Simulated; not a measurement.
Band-structure calculation, with input and output: N

The run: band-structure calculation of N (P6₃/mmc, 4 atoms in the cell). Method and program: DFT, r2SCAN, plane waves, PAW, no spin polarisation.

The structure derives from a Materials Project entry. The geometry comes from this level: r2scan-rvv10. Figures and captions count atoms from 1; the log counts them from 0 in places.

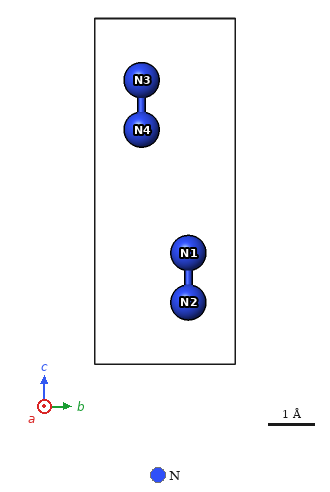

Figure 1. The structure as given in the input (ball-and-stick view of the cell of the calculation, along the a axis; atoms are numbered from 1 in the order of the input). Near neighbours in the crystal (not all of them lie inside the picture): N has 1 N at 1.09 Å.

### Input
```yaml
crystal:
  lattice:
    - [3.5804190885, 0.0, 0.0]
    - [-1.7902095442, 3.1007338868, 0.0]
    - [0.0, 0.0, 7.6415025808]
  atoms:
    - { symbol: "N", position: [0.3333333333, 0.6666666667, 0.3215708973] }
    - { symbol: "N", position: [0.3333333333, 0.6666666667, 0.1784291027] }
    - { symbol: "N", position: [0.6666666667, 0.3333333333, 0.8215708973] }
    - { symbol: "N", position: [0.6666666667, 0.3333333333, 0.6784291027] }
kpoints:
  mp_grid: { grid: [12, 12, 4] }
  band_path:
    path:
      - [0.0, 0.0, 0.0]
      - [0.5, 0.0, 0.0]
      - [0.3333333333, 0.3333333333, 0.0]
      - [0.0, 0.0, 0.5]
      - [0.5, 0.0, 0.5]
      - [0.3333333333, 0.3333333333, 0.5]
      - [0.145833, 0.166667, 0.0]
      - [0.0, 0.5, 0.0]
    npoints: 1
hamiltonian:
  xc: r2scan
scf:
  occupations: { method: fixed }
  n_extra_bands: 5
output:
  forces: true
  stress: true
  eigenvalues: true
```

Machine: 2 threads of Arm Neoverse V1, 24 GiB of memory available, shared host.

Launch command:
```bash
dft run input.yaml --threads 2 --pin off --max-ram 2211MiB --backend cpu --events-out ev --progress --plain --runs-dir out
```

### Log
```
scf.n_extra_bands = 5 over 10 filled bands (N_el = 20.0): the run solves 15 bands
Engine: dft, aarch64-unknown-linux-gnu
Pseudopotentials: kind: paw
Pseudopotential: N, paw, valence charge 5, recommended cutoff 500 eV (meta_gga), N.paw
Functional definition: r2SCAN
  parameter k0 = 0.174
  parameter k1 = 0.065
  parameter a1 = 4.9479
  exchange = r2scan_x(k0 = k0, k1 = k1, a1 = a1)
  correlation = r2scan_c
Crystal: 4 atoms, lattice volume = 84.835 Å³
Basis set: ecut = 500 eV, 2175 PW (Γ), exchange–correlation on 108×108×240 points (64 copies of the dense FFT grid, shifted against one another)
Bands: 15, of which v1, the nominal top of the filled ones, is band 10 counted from 1 (9 counted from 0)
Symmetry: 24 space group operations
Space group: P63/mmc (ITA 194), of the structure as read, at distance tolerance 4.4e-5 Å
k-points: 57 of 576
Non-local potential: N, projectors of the file, l = 0: 2, l = 1: 2, l = 2: 1
PAW form: soft (Blöchl's): semilocal exchange-correlation on the pseudo side does not see the compensation charge
PAW frozen core: N, regenerated for the run's functional (the file was generated under x = pbe(κ = 0.804, μ = 0.2195149727645171), c = pbe(β = 0.06672455060314922))
PAW one-centre angular grid: N, 302 points (default); XC on 160 Gauss nodes
Initial density: superposition of atomic densities (neutral atoms: chi_scale 0, normalization atom), corrected by the library's trained network
Initial wavefunctions: pseudopotential atomic-orbital guess
Functional: x = r2scan, c = r2scan; τ floored in thin density (d = 2e-4 eV/Å³)
SCF iter   1: F=—  HF=-1539.230774 eV  |F-HF|=—  |Δ(HF+E_count)|=         —  Δρ=8.25e-3  dr2=3.16e-2  dr2_τ=8.90e-1  ethr=1.77e-3  ⟨swp⟩=3.8  Hψ=3986  notcnv=0  defer=58
preconditioner: auto → none  [insulator: Δε(μ)=7.690 eV  Ē_g=15.004 eV  n_scr=10 (ndim 8)  ℏωp=18.0 eV  f_vac=0.254  ε∞_Penn≈2.4]
SCF iter   2: F=—  HF=-1539.262997 eV  |F-HF|=—  |Δ(HF+E_count)|=   3.22e-2  Δρ=3.45e-3  dr2=3.04e-3  dr2_τ=9.48e-4  ethr=1.58e-4  ⟨swp⟩=2.0  Hψ=1895  notcnv=0  defer=157
SCF iter   3: F=—  HF=-1539.263246 eV  |F-HF|=—  |Δ(HF+E_count)|=   2.48e-4  Δρ=8.25e-4  dr2=1.69e-4  dr2_τ=3.89e-5  ethr=1.52e-5  ⟨swp⟩=2.0  Hψ=1373  notcnv=0  defer=166
SCF iter   4: F=—  HF=-1539.263171 eV  |F-HF|=—  |Δ(HF+E_count)|=   7.48e-5  Δρ=1.20e-4  dr2=4.26e-6  dr2_τ=1.46e-6  ethr=8.43e-7  ⟨swp⟩=2.1  Hψ=1375  notcnv=0  defer=167
SCF iter   5: F=—  HF=-1539.263174 eV  |F-HF|=—  |Δ(HF+E_count)|=   3.24e-6  Δρ=1.93e-5  dr2=8.23e-8  dr2_τ=1.26e-8  ethr=2.13e-8  ⟨swp⟩=2.0  Hψ=1254  notcnv=0  defer=57
SCF iter   6: F=-1539.263174 eV  HF=-1539.263174 eV  |F-HF|=9.07e-10  |Δ(HF+E_count)|=   1.72e-7  Δρ=2.29e-6  dr2=1.48e-9  dr2_τ=3.96e-10  ethr=4.12e-10  ⟨swp⟩=8.5  Hψ=5003  notcnv=0
SCF 1 converged in 6 iterations: F = -1539.263174 eV  dr2 = 1.48e-9
  greatest PAW one-centre occupation: 0.862 electrons in one spin orbital (limit 2), on the N atom at site 3 (counted from 0), in its partial waves of l = 0
NSCF: frozen V_eff on 8 k-points
SCF converged after 6 iterations
Free energy (F): -1539.263174 eV
Harris-Foulkes:  -1539.263174 eV  (|F-HF|=9.07e-10)
Internal energy: -1539.263174 eV  (E = F + TS)
E sigma→0 (E₀):  -1539.263174 eV
Fermi energy:    -5.734856 eV
--- Per-component energies (eV) ---
  E_band       = -222.103498
  E_kinetic    = 502.960528
  E_local      = -1461.761289  (includes V_loc(G=0)·N_el)
  E_nonlocal   = 190.446273
  E_hartree    = 464.677844
  E_xc         = -227.485806
  E_vxc        = -326.931026  (∫ρ·V_xc dr)
  E_paw        = -515.919617  (= ΣΔE_a)
  E_vpaw       = -78.951356  (= ΣTr[D̂ρ^β])
  E_aug_tail   = 0.000071  (compensation charges beyond the density's cutoff)
  E_vtau       = 22.778645  (kinetic-family band-sum trace: ∫τ·v_τ [+ j·A + Jᵃ·Aᵃ] dr)
  E_ewald      = -492.062919
  E_core_change = -0.118258  (= ΣΔE_core)
  E_smearing   = -0.000000  (= −TS)
  E_closure    = 0.000000  (closes the sum)
  Σ components = -1539.263174   (vs F -1539.263174, Δ=0.00e0)
--- Forces (eV/Å), atoms counted from 1 ---
  atom   1  N     -0.00000000    -0.00000000    -0.05725560
  atom   2  N     -0.00000000    -0.00000000     0.05725560
  atom   3  N      0.00000000     0.00000000    -0.05725560
  atom   4  N      0.00000000     0.00000000     0.05725560
  max |Σ_I F_I| component: 6.94e-18 eV/Å
--- Stress (GPa, compression-positive) ---
        0.384971       0.000000       0.000000
        0.000000       0.384971       0.000000
        0.000000       0.000000       0.129289
  P = ⅓ Tr σ = 0.2997 GPa (2.997 kbar)
--- Band table (eV; the first three rows and the last of 57) ---
  k-point 0: bands = ["-25.1320", "-25.1117", "-10.1452", "-9.3949", "-7.0479", "-7.0479", "-7.0002", "-7.0002", "-6.8975", "-5.7868", "3.4400", "3.4400", "3.7012", "3.7012", "6.2717"]
  k-point 1: bands = ["-25.1291", "-25.1147", "-10.0582", "-9.5380", "-7.0410", "-7.0410", "-7.0072", "-7.0072", "-6.7042", "-5.9294", "3.4772", "3.4772", "3.6619", "3.6619", "6.2817"]
  k-point 2: bands = ["-25.1219", "-25.1219", "-9.8238", "-9.8238", "-7.0242", "-7.0242", "-7.0242", "-7.0242", "-6.2938", "-6.2938", "3.5685", "3.5685", "3.5685", "3.5685", "6.3441"]
  k-point 56: bands = ["-25.0405", "-25.0405", "-9.5180", "-9.5180", "-7.5845", "-7.5845", "-7.5677", "-7.5677", "-5.9416", "-5.9416", "2.6688", "2.6688", "2.7617", "2.7617", "9.3150"]
```

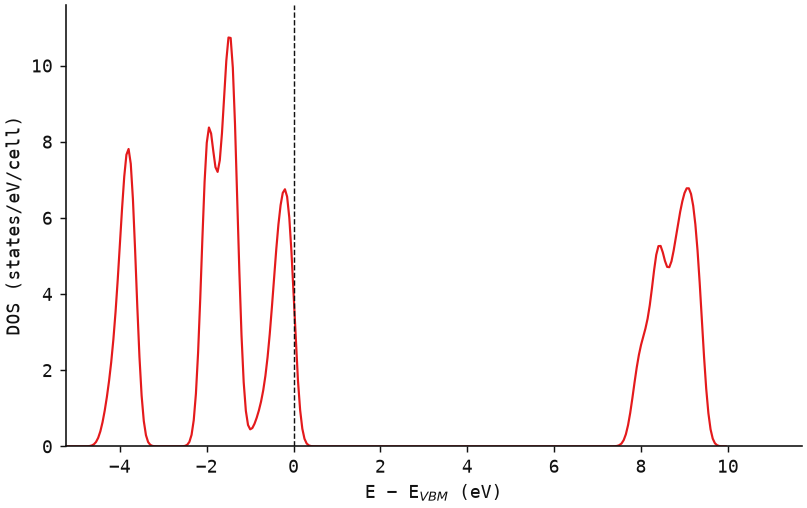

Figure 2. Density of states (the curve is built from the levels of the k mesh with Gaussians 0.3 eV wide, which also blur the band edges), with energies from the valence-band top. There is a gap of 7.74 eV on the k-point mesh. Small ripples come from the finite k-point mesh.

### Summary

| quantity | value |
| --- | --- |
| outcome | converged |
| space group (tolerance 0.01 Å) | P6₃/mmc (194) |
| electrons treated | 20 |
| free energy | −1539.2632 eV |
| Fermi energy | −5.735 eV |
| gap on the k-point mesh | 7.74 eV |
| pressure | 0.30 GPa |
| largest force (length of the vector) | 0.057 eV/Å |
| wall time | 5.5 s (CPU time 11 s) |
| peak memory | 0.54 GiB |
